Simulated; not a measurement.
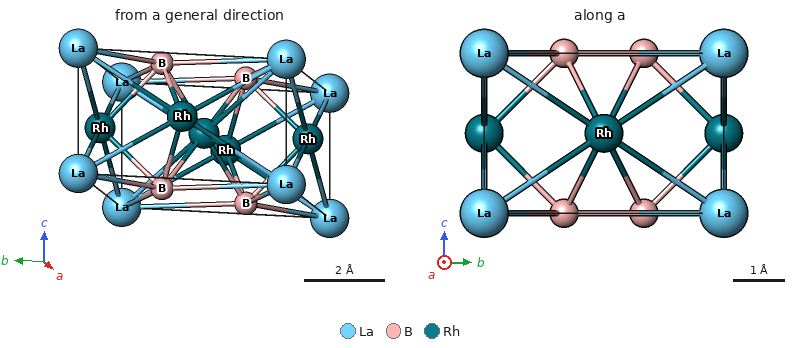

Ball-and-stick representation of a periodic structure, projected from a general direction and along the a axis. The wireframe shows the conventional unit cell.

Cell dimensions are a = 5.491 Å, b = 5.491 Å, c = 3.174 Å, α = 90.00°, β = 90.00°, γ = 120.00°.

Bond cut-offs: B–La up to 3.78 Å, B–Rh up to 2.83 Å, La–Rh up to 3.65 Å (cut-off distances).

The composition is LaB2Rh3.

Q: Name the space group.

A: P6/mmm (No. 191), with La on 1a, B on 2c and Rh on 3g.

Q: Which known structure type is this?

A: CeCo₃B₂ type.

Q: Does the bonding give isolated units, chains, sheets or a framework?

A: The bonds build a three-dimensional framework.

Its origin is a structure as deposited in the Crystallography Open Database. Earlier steps of the study, as a rule a relaxation of our own, may have changed the cell and positions, so they can lie some per cent off the listed ones. It was run through an electronic-structure code as a DFT input.

Timing: the PBE single point behind this (18 atoms in its input) took 4.3 s of wall time on 8 threads of Arm Neoverse V1, with a peak memory of 1.5 GiB. The host was shared, and the program was a development build.
